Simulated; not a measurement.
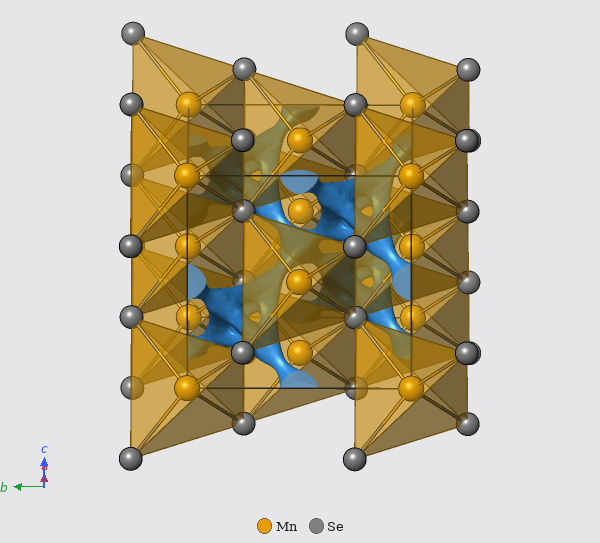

Bond-valence mismatch map for Li+ in MnSe (F-43m): the blue surface encloses the points where |V − 1| < 0.3 v.u. (1×1×1 cells, view from a free direction). Pale faces close the region where the drawn box cuts it.

At each point the valence sum V of a Li+ ion is computed from the anions within 5 Å (s = exp((R0 − d)/b), R0 fitted to published crystal structures with b = 0.37 Å; R0: Li+–Se 2.032 Å). Points too close to the other cations are excluded (2.0 Å from Mn). Li+ is a guest here, not part of the formula. This is an empirical screen for pathways, not an energy calculation.

Source of the atomic positions: a calculation's input that goes back to an entry of the Crystallography Open Database (an earlier step may have relaxed or displaced it).

```cif
data_structure
_symmetry_space_group_name_H-M 'P 1'
_symmetry_Int_Tables_number 1
_cell_length_a 5.8200
_cell_length_b 5.8200
_cell_length_c 5.8200
_cell_angle_alpha 90.000
_cell_angle_beta 90.000
_cell_angle_gamma 90.000
_cell_volume 197.14
loop_
_atom_site_label
_atom_site_type_symbol
_atom_site_fract_x
_atom_site_fract_y
_atom_site_fract_z
_atom_site_occupancy
Mn1 Mn 0.00000 0.00000 0.00000 1
Se1 Se 0.25000 0.25000 0.25000 1
Mn2 Mn 0.00000 0.50000 0.50000 1
Se2 Se 0.25000 0.75000 0.75000 1
Mn3 Mn 0.50000 0.00000 0.50000 1
Se3 Se 0.75000 0.25000 0.75000 1
Mn4 Mn 0.50000 0.50000 0.00000 1
Se4 Se 0.75000 0.75000 0.25000 1
```

Question: What pathways for Li+ does the map suggest at this level?

Answer: The regions form a three-dimensional network.

Question: At which mismatch do paths open?

Answer: From a mismatch of about 0.20 v.u. the regions form a three-dimensional network. These are grid estimates, good to about 0.1 v.u.

Time and hardware: the PBE single point behind this (2 atoms in its input) was stopped at its time limit after 31 s of wall time on one thread (processor not recorded). The program was a development build.
